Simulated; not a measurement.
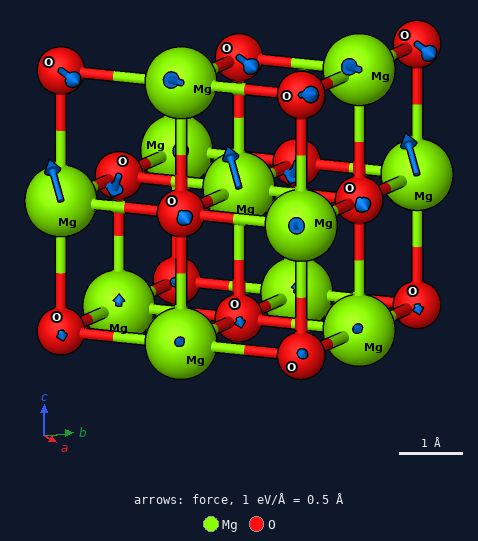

Starting geometry of a slab of composition MgO (cut from the Fm-3m phase) with the computed forces as blue arrows. A ball-and-stick model of the atoms within 4.2 Å of the atom that moves most (axes of the 1 × 2 repeat of the cell, outlined in the plane, without the vacuum (origin shifted)), seen slightly off an axis.

Case: stripe of 2 of 4 rows, two steps. 8 atoms are held fixed.

These are results of DFT PBE, scalar-relativistic, plane waves, PAW, not measurements.

Input file:
```yaml
crystal:
  lattice:
    - [12.0312932432, 0.0, 0.0]
    - [0.0, 3.0078233108, 0.0]
    - [0.0, 0.0, 18.380556779]
  atoms:
    - { symbol: Mg, position: [0.0, 0.0, 0.081607974] }
    - { symbol: Mg, position: [0.125, 0.5, 0.1973200433] }
    - { symbol: O, position: [0.0, 0.0, 0.1973200433] }
    - { symbol: O, position: [0.125, 0.5, 0.081607974] }
    - { symbol: Mg, position: [0.25, 1.0, 0.081607974] }
    - { symbol: Mg, position: [0.375, 0.5, 0.1973200433] }
    - { symbol: O, position: [0.25, 1.0, 0.1973200433] }
    - { symbol: O, position: [0.375, 0.5, 0.081607974] }
    - { symbol: Mg, position: [0.5, 1.0, 0.081607974] }
    - { symbol: Mg, position: [0.625, 0.5, 0.1973200433] }
    - { symbol: O, position: [0.5, 1.0, 0.1973200433] }
    - { symbol: O, position: [0.625, 0.5, 0.081607974] }
    - { symbol: Mg, position: [0.75, 1.0, 0.081607974] }
    - { symbol: Mg, position: [0.875, 0.5, 0.1973200433] }
    - { symbol: O, position: [0.75, 1.0, 0.1973200433] }
    - { symbol: O, position: [0.875, 0.5, 0.081607974] }
    - { symbol: Mg, position: [0.0, 0.0, 0.3130321126] }
    - { symbol: O, position: [0.125, 0.5, 0.3130321126] }
    - { symbol: Mg, position: [0.25, 1.0, 0.3130321126] }
    - { symbol: O, position: [0.375, 0.5, 0.3130321126] }
    - { symbol: Mg, position: [0.5, 1.0, 0.3130321126] }
    - { symbol: O, position: [0.625, 0.5, 0.3130321126] }
    - { symbol: Mg, position: [0.75, 1.0, 0.3130321126] }
    - { symbol: O, position: [0.875, 0.5, 0.3130321126] }
    - { symbol: Mg, position: [0.125, 0.5, 0.4287441819] }
    - { symbol: O, position: [0.0, 0.0, 0.4287441819] }
    - { symbol: Mg, position: [0.375, 0.5, 0.4287441819] }
    - { symbol: O, position: [0.25, 1.0, 0.4287441819] }
basis:
  ecutwfc: 420
kpoints:
  mp_grid: { grid: [2, 8, 1] }
hamiltonian:
  xc: pbe
scf:
  occupations: { method: gaussian, width: 0.05 }
output:
  forces: true
  eigenvalues: true
  populations: true
  write_density: true
  write_potential: true
  elf: true
  volumetric_format: npy
relax:
  adjacent_minimum: "off"
  f_tol: 0.02
  max_steps: 45
  constraints: [{ sites: [0, 3, 4, 7, 8, 11, 12, 15] }]
efield:
  axis: 3
  dipole_correction: true
  ramp_width: 0.04
```

Launched with:
```bash
dft run input.yaml --threads 4 --pin off --max-ram 9216MiB --backend cpu --events-out ev --progress --plain --runs-dir out
```

### What follows when this structure is relaxed?

It isn't relaxed: the largest force vector, on Mg27, is 1.91 eV/Å. The final displacements follow the starting forces only in part (cosine between the two patterns 0.81). The largest moves, 0.35 Å, are those of Mg17 and Mg27. Mg17 goes at 29° to the normal (+c side). By element the largest moves are Mg 0.35 Å, O 0.24 Å. The lattice vectors keep their values. Some distances before and after: O3–Mg17 2.127 → 2.455 Å, Mg25–O26 2.127 → 1.865 Å, Mg19–O28 2.127 → 2.361 Å, Mg25–O28 2.127 → 2.340 Å. Bond angles that change, for instance: Mg25–O26–Mg25 90.0° → 107.5°, O18–Mg17–O24 180.0° → 162.6°, O24–Mg17–O26 90.0° → 106.9°. After 8 accepted moves (9 points after the start) the energy has fallen by 1.554 eV per cell of the calculation. The largest force component left free by the constraints goes from 1.9 to 0.012 eV/Å. The line search rejected the trial step at point 5 of the run, counted from 0. The run took 3.7 min on 4 threads of Intel(R) Xeon(R) Platinum 8488C (Sapphire Rapids), with other jobs on the host, peak memory 2.2 GiB.
